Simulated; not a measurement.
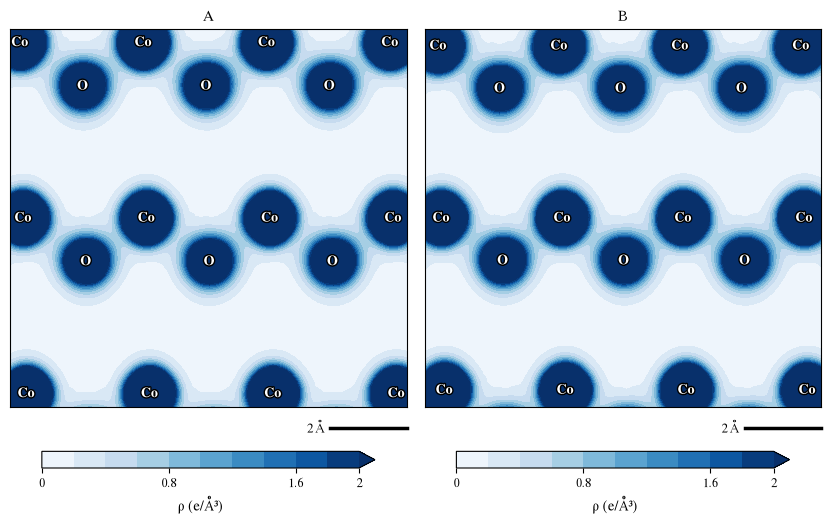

CoO. The valence charge density (pseudo) of two cells that differ in size, on the (11̄0) plane of each (indices in the axes of the calculation cell), at one length scale and on one colour scale: A has 12.1 Å³ an atom and B 11.4.

These are results of Kohn-Sham DFT of a periodic cell, PBE, built-in PAW, not measurements.

The density is the valence pseudo-density of a PAW calculation; it isn't the true density close to the nuclei.

**What does the compression do to the bonding and the properties?**

From the larger cell to the smaller, the shortest Co–O contact goes from 1.95 to 1.91 Å, and the density at its midpoint from 0.67 to 0.73 e/Å³; the pressure goes from −7 to −0.1 GPa; the largest moment (Co) goes from 2.3 to 2.2 μB.

Two timed runs behind this (PBE single point; inputs of 2 atoms) took 11 s of wall time each, on 2 threads of Arm Neoverse V1. The hosts were shared, and the program was a development build.
